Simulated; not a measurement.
```xyz
5
Lattice="4.5293 0.0000 0.0000 -2.2646 3.9225 0.0000 0.0000 0.0000 7.1143" Properties=species:S:1:pos:R:3 pbc="T T T"
Bi    0.0000    2.6150    5.4364
Bi    2.2647    1.3075    1.6779
Eu    0.0000    0.0000    0.0000
Mg    0.0000    2.6150    2.6097
Mg    2.2647    1.3075    4.5046
```

Space group P-3m1; computed pressure about 10 GPa in this cell; no Hubbard U on the f states and no spin–orbit coupling; spin-polarised.

These are results of Kohn-Sham DFT of a periodic cell, PBEsol, built-in PAW, not measurements.

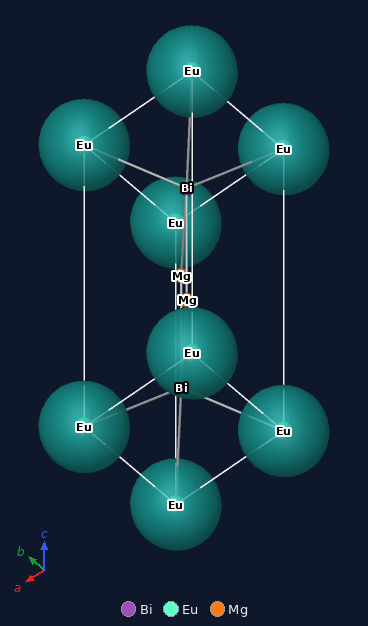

EuMg₂Bi₂. Isosurface of the spin density (up minus down) at +0.1 e/Å³ (teal), seen at an oblique angle. Sticks mark near contacts.

Core electrons are frozen (PAW), and the valence fields are smoothed inside the atomic spheres.

> Which atoms carry the moments, and with what signs?

The largest spin moments sit on Eu: +6.8 μB in one cell of 5 atoms: parallel main moments, as the calculation's own cell holds one site of this kind. The cell of the calculation (5 atoms) carries 7.0 μB of net spin moment.

Run time: the PBEsol cell relaxation behind this (5 atoms in its input) took 1.7 min of wall time on 2 threads of Arm Neoverse V1, with a peak memory of 0.64 GiB. Command: `dft run input.yaml --threads 2 --pin off --max-ram 5632MiB --backend cpu --events-out ev --progress --plain --runs-dir out`. The host was shared with other jobs. The program was a development build.
